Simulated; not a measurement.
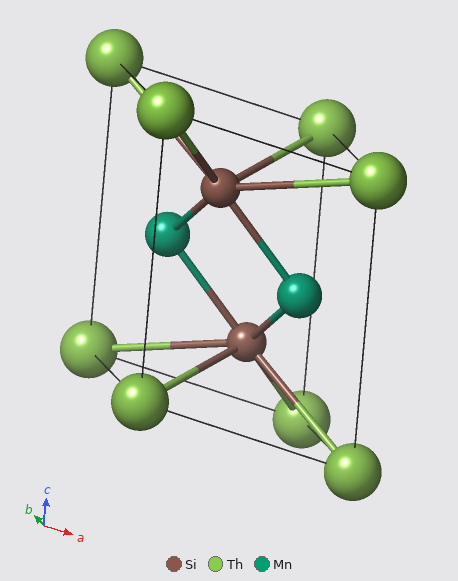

Drawn in the ball-and-stick manner and seen slightly off an axis. Thin lines show the cell (the run's own, in a reduced setting), with boundary atoms drawn in all their periodic places.

```xyz
5
Lattice="0.0000 -3.9510 0.0000 3.9510 0.0000 0.0000 -1.9755 1.9755 5.1611" Properties=species:S:1:pos:R:3 pbc="T T T"
Si    0.0000    0.0000    3.9080
Si    1.9755   -1.9755    1.2531
Th    0.0000    0.0000    0.0000
Mn    0.0000   -1.9755    2.5805
Mn    1.9755    0.0000    2.5805
```

Electronic-structure method: DFT, PAW plane waves, r2SCAN. Parameters: a kinetic-energy cutoff of 500 eV, k-points about 0.37 Å⁻¹ apart, Gaussian smearing of 0.019 eV, collinear spins.

Question: What moments result, and how are they ordered?

Answer: In the lowest state found: ferromagnetic (within this cell). Site moments: 2 Mn +2.2 μB. The net spin moment of the whole cell is 4.2 μB.

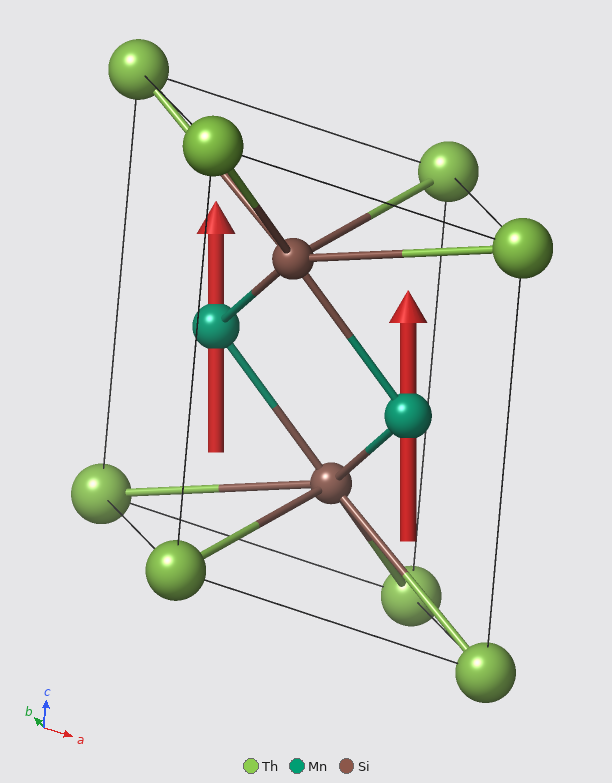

Arrows are the site magnetic moments above 0.25 μB (those induced on non-metal atoms are left out); longer means larger, and red and blue are up and down (without spin-orbit coupling the axis itself is arbitrary).

What is drawn is a structure as deposited in the Crystallography Open Database, scaled to 96.5 % of the listed volume; it hasn't been relaxed. It was run through an electronic-structure code as a DFT input.

At this level of theory the cell isn't at rest (compressed, at 5 GPa), so its distances can differ from those at equilibrium, the more so the softer the solid, and its magnetic state may change on relaxation.

Timing: the run behind this (5 atoms in its input) took 4 min (wall time) on one thread of Intel Xeon 6975P-C (Granite Rapids). The command was `dft run input.yaml --threads 1 --pin off --max-ram 2560MiB --backend cpu --events-out ev --progress --plain --runs-dir out`. The host was shared, and the program was a development build.
